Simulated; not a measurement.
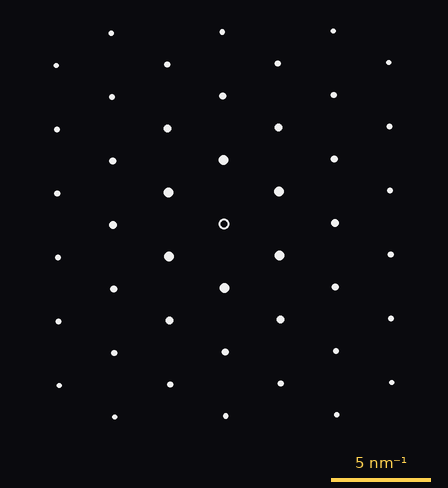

Computed electron diffraction pattern, 300 kV, single scattering only, B = 0.3 Å².

Candidate phases (model or computed cells):
A. Eu, space group Im-3m (No. 229), a = 4.33 Å
B. Ni, space group Fm-3m (No. 225), a = 3.553 Å
C. P, space group Fd-3m (No. 227), a = 5.523 Å
D. B, space group Fd-3m (No. 227), a = 4.072 Å

### Identify the phase and the zone axis.

Candidate A (Eu), along [111] or an equivalent direction. The spots form a hexagonal net with both shortest vectors at d = 3.06 Å, 60.0° apart. They index as -1 1 0 and -1 0 1; no zone of the other candidates with indices up to 3 has this net.

Time and hardware: 4 timed runs behind this took 2.1 to 36 s of wall time each, on 2 to 4 threads of Arm Neoverse V1 (where recorded). Some hosts were shared, so the times are rough. The program was a development build.
